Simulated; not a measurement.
**Run report: CoTe, single-point calculation**

CoTe (P6₃/mmc, 4 atoms in the cell), computed with DFT PBEsol, scalar-relativistic, plane waves, PAW, spin-polarised.

The structure derives from an entry of the Crystallography Open Database.

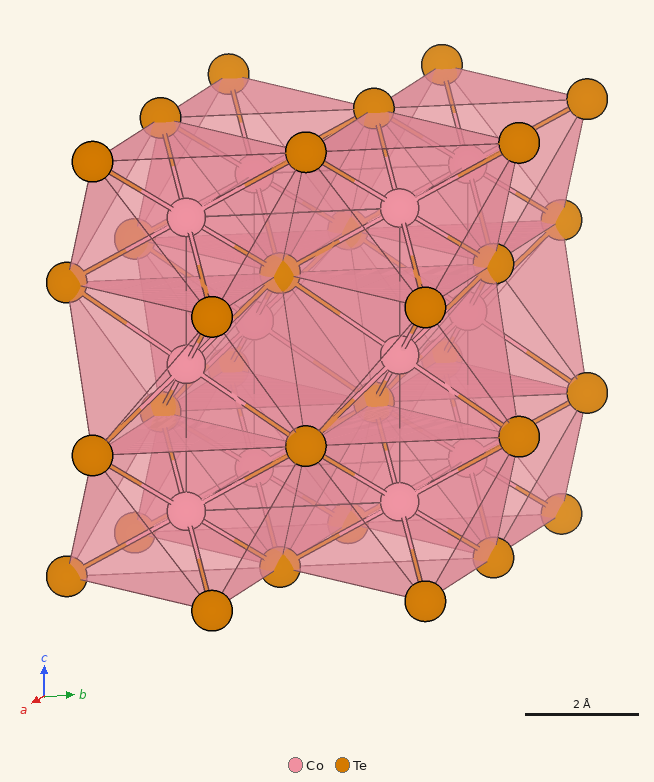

*The input geometry (polyhedral view of the cell of the calculation, seen slightly off an axis; polyhedra are completed across the faces of the cell). An atom can appear more than once, as a periodic image.*

The input:
```yaml
crystal:
  lattice:
    - [3.8859979566, 0.0, 0.0]
    - [-1.9429989783, 3.3653729494, 0.0]
    - [0.0, 0.0, 5.36]
  atoms:
    - { symbol: Co, position: [0.0, 0.0, 0.0], spin: 3.0 }
    - { symbol: Co, position: [0.0, 0.0, 0.5], spin: 3.0 }
    - { symbol: Te, position: [0.3333333333, 0.6666666667, 0.25] }
    - { symbol: Te, position: [0.6666666667, 0.3333333333, 0.75] }
basis:
  ecutwfc: 420
kpoints:
  mp_grid: { grid: [6, 6, 4] }
hamiltonian:
  xc: pbesol
scf:
  occupations: { method: gaussian, width: 0.1 }
output:
  forces: true
  stress: true
  eigenvalues: true
  populations: true
magnetization:
  spin_polarized: true
```

Hardware: 1 thread of AMD EPYC (Zen 3), 24 GiB of memory available, shared host.

Run as:
```bash
dft run input.yaml --threads 1 --pin off --max-ram 2560MiB --backend cpu --events-out ev --progress --plain --runs-dir out
```

Log:
```
Engine: dft, x86_64-unknown-linux-gnu
Pseudopotentials: kind: paw
Pseudopotential: Co, paw, valence charge 17, recommended cutoff 420 eV (normal), Co.paw
Pseudopotential: Te, paw, valence charge 16, recommended cutoff 420 eV (normal), Te.paw
Functional definition: PBEsol
  exchange = pbesol_x
  correlation = pbesol_c
Crystal: 4 atoms, lattice volume = 70.097 Å³
Basis set: ecut = 420 eV, 1397 PW (Γ), exchange–correlation on 54×54×72 points (8 copies of the dense FFT grid, shifted against one another)
Bands: 44, of which v1, the nominal top of the filled ones, is band 33 counted from 1 (32 counted from 0)
Symmetry: 24 space group operations
Space group: P63/mmc (ITA 194), of the structure as read, at distance tolerance 4.1e-5 Å
Magnetic group: BNS 194.263 (UNI 1493), of the structure as read, at distance tolerance 4.1e-5 Å
k-points: 21 of 144
Non-local potential: Co, projectors of the file, l = 0: 3, l = 1: 2, l = 2: 3, l = 3: 1
Non-local potential: Te, projectors of the file, l = 0: 2, l = 1: 2, l = 2: 2, l = 3: 2
PAW form: soft (Blöchl's): semilocal exchange-correlation on the pseudo side does not see the compensation charge
PAW frozen core: Co, regenerated for the run's functional, and the local potential with it (the file was generated under x = pbe(κ = 0.804, μ = 0.2195149727645171), c = pbe(β = 0.06672455060314922))
PAW frozen core: Te, regenerated for the run's functional, and the local potential with it (the file was generated under x = pbe(κ = 0.804, μ = 0.2195149727645171), c = pbe(β = 0.06672455060314922))
PAW one-centre angular grid: Co, 590 points (default); XC on 64 Gauss nodes
PAW one-centre angular grid: Te, 590 points (default); XC on 64 Gauss nodes
Initial density: superposition of atomic densities (chi_scale 0.1, normalization cell)
Starting moments: Σ|m| = 6 μB on 2 of 4 sites
Initial wavefunctions: pseudopotential atomic-orbital guess
Functional: x = pbesol(κ = 0.804, μ = 0.12345679012345678), c = pbesol(β = 0.046)
iter 1 solved again at ethr=2.12e-3 eV; its pass at ethr=3.10e-3 eV (dr2=1.40e0 eV) is discarded
SCF iter   1: F=—  HF=-23986.495074 eV  |F-HF|=—  |Δ(HF+E_count)|=         —  Δρ=1.35e-1 (↑1.24e-1 ↓1.35e-1)  dr2=1.41e0  dr2_m=1.05e1  M=2.328 μB ∫|m|=2.534 μB  β_m=0.30  ethr=2.12e-3  ⟨swp⟩=1.3  Hψ=9668  notcnv=0
Mixer restart at iter 1: flushing history
preconditioner: auto → Kerker (q_TF=auto, 2.701 Å⁻¹)  [metal: Δε(μ)=0.014 eV  Ē_g=9.291 eV  σ=0.100 eV  W_gap=0.08  n_scr=22 (ndim 8)  ℏωp=24.3 eV  f_vac=0.000  D(μ)=5.88/eV (n_scr^D=60)]
spin=Collinear: Kerker preconditioning applied to the charge; magnetization (m = ρ↑ − ρ↓) channel mixes plain (no charge-response kernel on spin).
SCF iter   2: F=—  HF=-23987.648067 eV  |F-HF|=—  |Δ(HF+E_count)|=    1.15e0  Δρ=1.27e-1 (↑1.04e-1 ↓1.27e-1)  dr2=1.69e0  dr2_m=8.39e0  M=1.744 μB ∫|m|=1.948 μB  β_m=0.29  ethr=2.12e-3  ⟨swp⟩=2.0  Hψ=2249  notcnv=0  defer=1
SCF iter   3: F=—  HF=-23989.825683 eV  |F-HF|=—  |Δ(HF+E_count)|=    2.18e0  Δρ=5.94e-2 (↑5.94e-2 ↓2.38e-2)  dr2=6.19e-1  dr2_m=9.71e-1  M=0.644 μB ∫|m|=0.747 μB  β_m=0.47  ethr=2.12e-3  ⟨swp⟩=3.0  Hψ=4133  notcnv=0  defer=84
SCF iter   4: F=—  HF=-23988.795320 eV  |F-HF|=—  |Δ(HF+E_count)|=    1.03e0  Δρ=2.47e-2 (↑1.81e-2 ↓2.47e-2)  dr2=9.70e-2  dr2_m=2.54e-1  M=-0.137 μB ∫|m|=0.141 μB  β_m=0.54  ethr=9.37e-4  ⟨swp⟩=2.6  Hψ=3081  notcnv=0  defer=181
SCF iter   5: F=—  HF=-23989.276458 eV  |F-HF|=—  |Δ(HF+E_count)|=   4.81e-1  Δρ=9.13e-3 (↑5.60e-3 ↓9.13e-3)  dr2=5.88e-2  dr2_m=6.14e-3  M=0.230 μB ∫|m|=0.251 μB  β_m=0.77  ethr=1.47e-4  ⟨swp⟩=2.0  Hψ=3655  notcnv=0  defer=181
SCF iter   6: F=—  HF=-23989.370724 eV  |F-HF|=—  |Δ(HF+E_count)|=   9.43e-2  Δρ=7.13e-3 (↑6.97e-3 ↓7.13e-3)  dr2=8.57e-2  dr2_m=2.50e-4  M=0.259 μB ∫|m|=0.268 μB  β_m=0.88  ethr=8.91e-5  ⟨swp⟩=2.0  Hψ=3499  notcnv=0  defer=181
SCF iter   7: F=—  HF=-23989.383447 eV  |F-HF|=—  |Δ(HF+E_count)|=   1.27e-2  Δρ=2.49e-3 (↑1.73e-3 ↓2.49e-3)  dr2=1.05e-2  dr2_m=1.86e-4  M=0.213 μB ∫|m|=0.218 μB  β_m=0.94  ethr=8.91e-5  ⟨swp⟩=2.0  Hψ=2460  notcnv=0  defer=181
SCF iter   8: F=—  HF=-23989.383692 eV  |F-HF|=—  |Δ(HF+E_count)|=   2.46e-4  Δρ=4.34e-4 (↑4.34e-4 ↓3.95e-4)  dr2=1.43e-4  dr2_m=7.95e-5  M=0.221 μB ∫|m|=0.225 μB  β_m=0.97  ethr=1.59e-5  ⟨swp⟩=2.0  Hψ=2264  notcnv=0  defer=181
SCF iter   9: F=—  HF=-23989.383724 eV  |F-HF|=—  |Δ(HF+E_count)|=   3.17e-5  Δρ=5.92e-4 (↑5.92e-4 ↓1.65e-4)  dr2=1.46e-4  dr2_m=8.65e-5  M=0.241 μB ∫|m|=0.246 μB  β_m=0.97  ethr=2.16e-7  ⟨swp⟩=2.0  Hψ=2660  notcnv=0  defer=178
SCF iter  10: F=—  HF=-23989.383732 eV  |F-HF|=—  |Δ(HF+E_count)|=   8.37e-6  Δρ=3.73e-4 (↑3.73e-4 ↓1.76e-4)  dr2=1.64e-4  dr2_m=7.99e-6  M=0.254 μB ∫|m|=0.259 μB  β_m=0.98  ethr=2.16e-7  ⟨swp⟩=1.6  Hψ=1895  notcnv=0  defer=178
SCF iter  11: F=—  HF=-23989.383732 eV  |F-HF|=—  |Δ(HF+E_count)|=   1.91e-7  Δρ=5.60e-5 (↑3.39e-5 ↓5.60e-5)  dr2=3.73e-6  dr2_m=1.17e-7  M=0.269 μB ∫|m|=0.275 μB  β_m=0.99  ethr=2.16e-7  ⟨swp⟩=1.9  Hψ=2099  notcnv=0  defer=178
SCF iter  12: F=—  HF=-23989.383730 eV  |F-HF|=—  |Δ(HF+E_count)|=   2.42e-6  Δρ=2.14e-5 (↑2.14e-5 ↓4.66e-6)  dr2=2.97e-7  dr2_m=8.55e-8  M=0.270 μB ∫|m|=0.276 μB  β_m=0.90  ethr=5.66e-9  ⟨swp⟩=2.2  Hψ=2714  notcnv=0  defer=178
SCF iter  13: F=—  HF=-23989.383730 eV  |F-HF|=—  |Δ(HF+E_count)|=   7.99e-8  Δρ=1.73e-5 (↑1.73e-5 ↓3.26e-6)  dr2=1.32e-7  dr2_m=6.09e-8  M=0.269 μB ∫|m|=0.275 μB  β_m=0.88  ethr=4.50e-10  ⟨swp⟩=2.4  Hψ=2706  notcnv=0  defer=178
SCF iter  14: F=—  HF=-23989.383730 eV  |F-HF|=—  |Δ(HF+E_count)|=   3.96e-9  Δρ=4.31e-6 (↑4.31e-6 ↓9.49e-7)  dr2=1.49e-8  dr2_m=2.10e-9  M=0.269 μB ∫|m|=0.274 μB  β_m=0.94  ethr=2.00e-10  ⟨swp⟩=2.0  Hψ=2560  notcnv=0  defer=178
SCF iter  15: F=-23989.383730 eV  HF=-23989.383730 eV  |F-HF|=5.93e-10  |Δ(HF+E_count)|=  4.07e-10  Δρ=6.74e-7 (↑6.74e-7 ↓4.65e-7)  dr2=8.04e-10  dr2_m=1.05e-11  M=0.269 μB ∫|m|=0.274 μB  ethr=2.25e-11  ⟨swp⟩=7.9  Hψ=6795  notcnv=0
SCF 1 converged in 15 iterations: F = -23989.383730 eV  dr2 = 8.04e-10
  greatest PAW one-centre occupation: 1.001 electrons in one spin orbital (limit 2), on the Co atom at site 0 (counted from 0), in its partial waves of l = 1
```

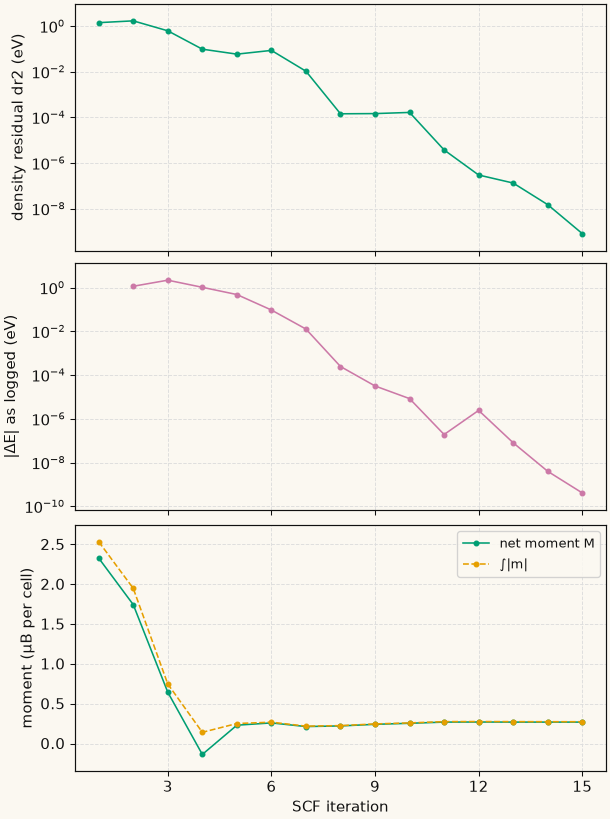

*Convergence of the self-consistent field: density residual dr2, size of the energy change and magnetic moment against the SCF iteration.*

The residual falls almost steadily, with no more than small rises. The net moment goes from 2.3 to 0.3 μB per cell.

```
SCF converged after 15 iterations
Magnetization: 0.2687 μB (33.1343 up, 32.8657 down)
Absolute magnetization: 0.2738 μB (∫|ρ↑−ρ↓|, with the PAW one-centre terms)
Spin contamination: 0.0025 ħ² per cell (⟨S²⟩ above its minimum at these occupations)
Per-site moments (μB) at R_I (Å): [(0.12938034894923275, 1.0779801846924923), (0.1293803489492331, 1.0779801846924923), (0.00410037288691622, 1.0779801846924923), (0.004100372886915769, 1.0779801846924923)]
Free energy (F): -23989.383730 eV
Harris-Foulkes:  -23989.383730 eV  (|F-HF|=5.93e-10)
Internal energy: -23989.360672 eV  (E = F + TS)
E sigma→0 (E₀):  -23989.372201 eV
Entropy (-TS):   -0.023058 eV (-5.765 meV/atom)
Fermi energy:    15.637335 eV
--- Per-component energies (eV) ---
  E_band       = -912.728466
  E_kinetic    = 1275.992589
  E_local      = -8658.614982  (includes V_loc(G=0)·N_el)
  E_nonlocal   = 311.933863
  E_hartree    = 4266.138266
  E_xc         = -562.896994
  E_vxc        = -618.496775  (∫ρ·V_xc dr)
  E_paw        = -12146.847654  (= ΣΔE_a)
  E_vpaw       = -1755.816331  (= ΣTr[D̂ρ^β])
  E_aug_tail   = -0.000243  (compensation charges beyond the density's cutoff)
  E_ewald      = -8476.191987
  E_core_change = 1.126469  (= ΣΔE_core)
  E_smearing   = -0.023058  (= −TS)
  E_closure    = -0.000000  (closes the sum)
  Σ components = -23989.383730   (vs F -23989.383730, Δ=0.00e0)
--- Forces (eV/Å), atoms counted from 1 ---
  atom   1  Co     0.00000000     0.00000000    -0.00000000
  atom   2  Co     0.00000000     0.00000000     0.00000000
  atom   3  Te     0.00000000    -0.00000000    -0.00000000
  atom   4  Te    -0.00000000     0.00000000     0.00000000
  max |Σ_I F_I| component: 8.67e-19 eV/Å
--- Stress (GPa, compression-positive) ---
       -5.000838       0.000000       0.000000
        0.000000      -5.000838       0.000000
        0.000000       0.000000      -6.630504
  P = ⅓ Tr σ = -5.5441 GPa (-55.441 kbar)
--- Band table (eV; the first three rows and the last of 42) ---
  k-point 0 ↑: bands = ["-78.7203", "-78.7131", "-42.2734", "-42.1896", "-42.1710", "-42.1710", "-42.1629", "-42.1629", "-22.0927", "-22.0927", "-22.0833", "-22.0814", "-22.0708", "-22.0708", "-22.0700", "-22.0700", "-22.0690", "-22.0690", "1.0073", "4.2360", "8.3566", "11.2714", "11.2714", "12.8833", "13.5615", "13.5615", "13.9577", "13.9577", "14.7552", "14.7552", "14.8482", "14.8482", "16.0134", "16.9056", "17.7300", "17.7300", "17.9845", "20.2033", "21.0004", "21.0004", "23.3881", "23.3881", "24.0668", "24.6849"]
  k-point 1 ↑: bands = ["-78.7193", "-78.7142", "-42.2612", "-42.2019", "-42.1698", "-42.1698", "-42.1641", "-42.1641", "-22.0904", "-22.0904", "-22.0830", "-22.0817", "-22.0768", "-22.0768", "-22.0682", "-22.0682", "-22.0671", "-22.0671", "1.3018", "3.3975", "9.6173", "11.4985", "11.4985", "12.9658", "13.1214", "13.1214", "13.7015", "13.7015", "14.4732", "14.4732", "15.4668", "15.5619", "15.8556", "15.8556", "17.5628", "17.5628", "18.6774", "20.8016", "20.9046", "20.9046", "22.2189", "22.2189", "23.3885", "23.6266"]
  k-point 2 ↑: bands = ["-78.7167", "-78.7167", "-42.2316", "-42.2316", "-42.1670", "-42.1670", "-42.1670", "-42.1670", "-22.0844", "-22.0844", "-22.0844", "-22.0844", "-22.0823", "-22.0823", "-22.0669", "-22.0669", "-22.0669", "-22.0669", "2.1532", "2.1532", "11.9091", "11.9091", "12.1486", "12.1486", "12.1486", "12.1486", "14.0645", "14.0645", "14.0645", "14.0645", "14.7228", "14.7228", "16.9436", "16.9436", "16.9436", "16.9436", "20.1378", "20.1378", "21.1505", "21.1505", "21.1505", "21.1505", "22.6523", "22.6523"]
  k-point 20 ↓: bands = ["-78.5680", "-78.5680", "-42.0577", "-42.0577", "-42.0371", "-42.0371", "-42.0369", "-42.0369", "-22.0881", "-22.0881", "-22.0818", "-22.0818", "-22.0700", "-22.0700", "-22.0642", "-22.0642", "-22.0641", "-22.0641", "3.6487", "3.6487", "9.2167", "9.2167", "9.7618", "9.7618", "12.6215", "12.6215", "14.2207", "14.2207", "14.2853", "14.2853", "14.8290", "14.8290", "14.9661", "14.9661", "18.2097", "18.2097", "21.2187", "21.2187", "22.0394", "22.0394", "23.5981", "23.5981", "24.2296", "24.2296"]
--- Löwdin populations: 4 sites ---
  site symbol       q [e]    m [muB]
     0     Co     16.7726     0.1251
     1     Co     16.7726     0.1251
     2     Te     15.9367     0.0105
     3     Te     15.9367     0.0105
  spilling = 0.008811 (of n_electrons = 66.000000)
```

File populations.tsv:
```
# site	symbol	l	j	q_up	q_dn
# orbitals = lowdin
# n_electrons = 66.000000
# spilling = 0.008811
0	Co	0_3S	-	0.994866	0.994882
0	Co	0_4S	-	0.319918	0.319925
0	Co	1_3P	-	2.998938	2.998884
0	Co	2_3D	-	4.135124	4.010044
1	Co	0_3S	-	0.994866	0.994882
1	Co	0_4S	-	0.319918	0.319925
1	Co	1_3P	-	2.998938	2.998884
1	Co	2_3D	-	4.135124	4.010044
2	Te	0_5S	-	0.904208	0.899351
2	Te	1_5P	-	2.070284	2.064667
2	Te	2_4D	-	4.999081	4.999065
3	Te	0_5S	-	0.904208	0.899351
3	Te	1_5P	-	2.070284	2.064667
3	Te	2_4D	-	4.999081	4.999065
```

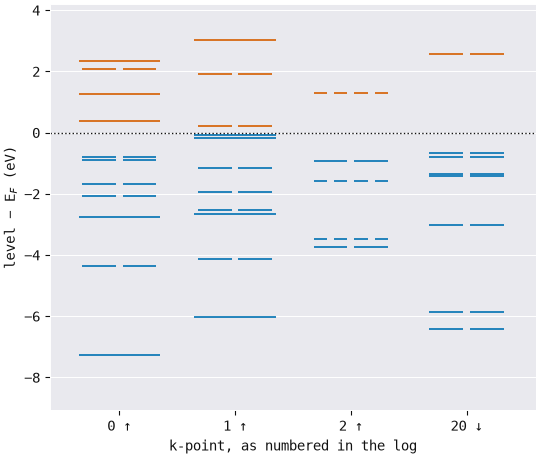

*Kohn–Sham levels near the Fermi level (dotted) at the few k-points that the log prints; levels within 0.02 eV of each other stand side by side.*

The system is metallic on the full mesh.

Summary:

- outcome: converged
- space group (tolerance 0.01 Å): P6₃/mmc (194)
- electrons treated: 66
- free energy: −23989.3837 eV
- Fermi energy: 15.637 eV
- gap on the k-point mesh: none (metallic)
- net moment of the cell: 0.27 μB
- integrated absolute moment: 0.27 μB
- pressure: −5.54 GPa
- largest force (length of the vector): under 0.001 eV/Å
- wall time: 10 s
- peak memory: 0.49 GiB

Notes:

The cell is under a tension of 5.5 GPa at this level, so it is not at its equilibrium volume.
